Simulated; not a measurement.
```
CELL_PARAMETERS angstrom
2.50301 8.40414 -4.46072
2.50301 -8.40414 -4.46072
-10.09401 0.00000 0.04709
ATOMIC_POSITIONS crystal
Si 0.80482 0.86626 0.20315
Si 0.30482 0.36626 0.20315
Si 0.80482 0.86626 0.70315
Si 0.30482 0.36626 0.70315
Si 0.38374 0.94518 0.29685
Si 0.88374 0.44518 0.29685
Si 0.38374 0.94518 0.79685
Si 0.88374 0.44518 0.79685
Si 0.19661 0.13266 0.36771
Si 0.69661 0.63266 0.36771
Si 0.19661 0.13266 0.86771
Si 0.69661 0.63266 0.86771
Si 0.61734 0.05339 0.13229
Si 0.11734 0.55339 0.13229
Si 0.61734 0.05339 0.63229
Si 0.11734 0.55339 0.63229
O 0.30292 0.26228 0.04806
O 0.80292 0.76228 0.04806
O 0.30292 0.26228 0.54806
O 0.80292 0.76228 0.54806
O 0.48772 0.94708 0.45194
O 0.98772 0.44708 0.45194
O 0.48772 0.94708 0.95194
O 0.98772 0.44708 0.95194
O 0.00070 0.99953 0.33218
O 0.50070 0.49953 0.33218
O 0.00070 0.99953 0.83218
O 0.50070 0.49953 0.83218
O 0.51335 0.05141 0.23444
O 0.01335 0.55141 0.23444
O 0.51335 0.05141 0.73444
O 0.01335 0.55141 0.73444
O 0.28243 0.03118 0.32843
O 0.78243 0.53118 0.32843
O 0.28243 0.03118 0.82843
O 0.78243 0.53118 0.82843
O 0.75047 0.24930 0.16782
O 0.25047 0.74930 0.16782
O 0.75047 0.24930 0.66782
O 0.25047 0.74930 0.66782
O 0.69859 0.73665 0.26556
O 0.19859 0.23665 0.26556
O 0.69859 0.73665 0.76556
O 0.19859 0.23665 0.76556
O 0.71882 0.96757 0.17157
O 0.21882 0.46757 0.17157
O 0.71882 0.96757 0.67157
O 0.21882 0.46757 0.67157
```

Space group C222₁; a structure from a database of computed crystals, not necessarily the ambient phase.

These are results of DFT PBE, scalar-relativistic, plane waves, PAW, not measurements.

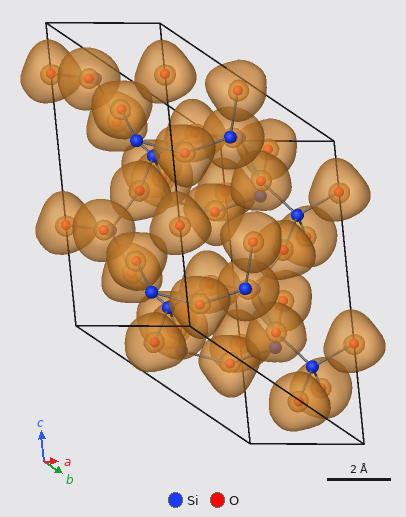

SiO₂. Isosurface of the ELF at 0.65 (orange), seen at an oblique angle. Core shells and regions of very low density are left out. Sticks mark near contacts.

What do the ELF domains correspond to?

The surface consists of 32 regions on O in which the atom's valence shell and bonds are merged, counted in one cell of 48 atoms. Regions shared between cells count once. Profiles from the grid: Si–O (1.62 Å): the ELF peaks at about 0.85 between the atoms (a polar covalent bond).

Does the calculation give a band gap?

It is gapped, with a Kohn–Sham gap of 6.0 eV on the k-point mesh, an upper bound to the gap of this method.

Run time: a run of the PBE single point behind this (48 atoms in its input) took 11 s of wall time on 4 threads of Intel Xeon Platinum 8581C (Emerald Rapids), with a peak memory of 2.1 GiB. Launch command: `dft run input.yaml --threads 4 --pin off --max-ram 10240MiB --backend cpu --events-out ev --progress --plain --runs-dir out`. The host was shared with other jobs. The program was a development build.
